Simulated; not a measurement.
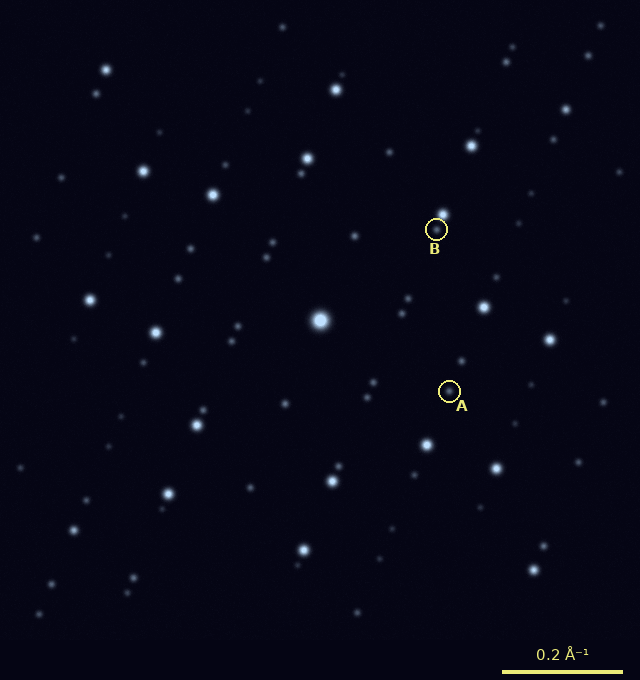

Simulated selected-area electron diffraction pattern (200 kV, kinematic approximation, thin crystal, B = 0.5 Å² for all atoms). Two individuals of a reflection twin are superposed (a geometric construction: whether this twin forms is not tested). Crystal: Ba2ZnBi2, space group Ibam (No. 72), a = 7.383 Å, b = 14.526 Å, c = 7.190 Å, zone axis [001]. Structure: the geometry relaxed with the program, DFT PBE, scalar-relativistic, plane waves, PAW.

In the first individual spot A is -1 -3 0 and spot B is 1 -3 0.

Find the twin plane.

(1-10). The spot positions of the combined pattern are mirror-symmetric about the row through 1 -1 0 (d = 6.582 Å), which both individuals share, while a single individual has only symmetry 2mm without that mirror line. Friedel's law adds a mirror line at right angles, along which no low-index reflection lies.

Which other reflections coincide?

Within the frame only the reflections of the common row coincide.

Timing: the PBE cell relaxation behind this (10 atoms in its input) took 1.7 min of wall time on 8 threads (processor not recorded). Launch command: `dft run input.yaml --threads 8 --pin off --max-ram 12288MiB --backend cpu --events-out ev --progress --plain --runs-dir out`. The program was a development build.
